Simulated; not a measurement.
Hf

The calculation's input:

```
crystal:
  lattice:
    - [3.1966985242, -0.0479504779, -0.0479504779]
    - [-1.639875594, 2.7923973691, -0.017551093]
    - [-0.075867, -0.075867, 5.0578]
  atoms:
    - { symbol: Hf, position: [0.3333333333, 0.6666666667, 0.25] }
    - { symbol: Hf, position: [0.6666666667, 0.3333333333, 0.75] }
kpoints:
  mp_grid: { grid: [13, 13, 7] }
scf:
  occupations: { method: fermi_dirac, width: 0.05 }
hamiltonian:
  xc: pbe
  pseudopotentials: { kind: paw }
output:
  forces: true
  stress: true
  eigenvalues: true
  efg: { contact_densities: true }
  write_density: true
  write_potential: true
  elf: true
  volumetric_format: npy
```

Launched as:

```sh
dft run input.yaml --threads 1 --pin off --max-ram 3072MiB --backend cpu --events-out ev --progress --plain --runs-dir out
```

Below, planes, directions and counts refer to the conventional cell (a = 3.16 Å, b = 3.20 Å, c = 5.06 Å, α = 88.29°, β = 87.64°, γ = 61.28°).

Space group P-1; changed on purpose from its base cell (equal xy, yz and zx shear strains of -3 %, PAW files).

These are results of DFT, PBE, PAW with the program's default frozen-core files, scalar-relativistic, not measurements.

The density is the valence pseudo-density of a PAW calculation; it isn't the true density close to the nuclei.

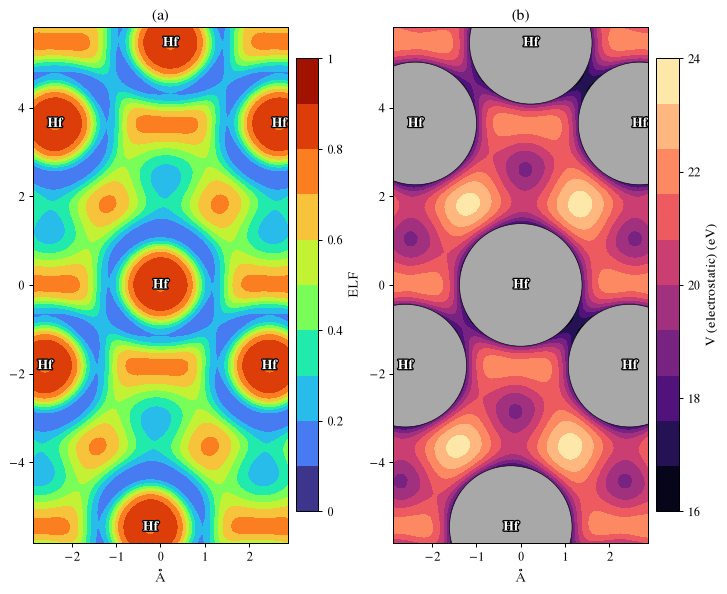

Figure 1. (a) ELF; (b) electrostatic potential energy of an electron on the (11̄0) plane of the conventional cell. Grey discs cover the atomic cores in the potential map.

Question: What do the fields say about this system?

Answer: Atoms in the plane: Hf. Hf–Hf (3.06 Å): the ELF is about 0.20 at the midpoint; no localised pair shows between them. Hf–Hf (3.18 Å): the ELF is about 0.25 at the midpoint (no shared electron pair shows on this line). The ELF has a maximum of about 0.75 in the space between the atoms, on no atom or two-centre bond. The features right at Hf lie inside the PAW spheres, where the map follows smoothed inner orbitals and isn't to be read closely. Outside the cores the potential energy rises away from the atoms and is highest about 2.2 Å from the nearest atoms; its zero is arbitrary.

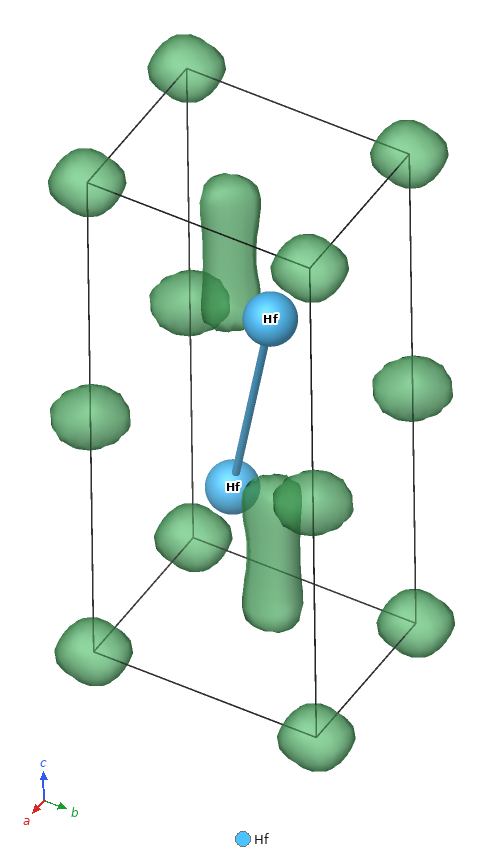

Figure 2. Isosurface of the ELF at 0.65 (green), seen at an oblique angle. Core shells and regions of very low density are left out. Sticks mark near contacts.

Question: Where are the electrons localised?

Answer: The surface consists of four pockets between the atoms, centred on no nucleus (multi-centre or interstitial), counted in one cell of 2 atoms. Regions shared between cells count once. There are no localised bonds or lone pairs at this value. Along the contacts the grid gives the following. Hf–Hf (3.13 Å): the ELF is about 0.20 at the midpoint; no localised pair shows between them.

Question: Metal or insulator at this level of theory?

Answer: It has no gap at the Fermi level in this calculation.

The run behind this (2 atoms in its input) needed 24 s (wall time) on one thread of Intel Xeon 6975P-C (Granite Rapids), with a peak memory of 0.85 GiB. The host was shared, so the time is rough. The program was a development build.
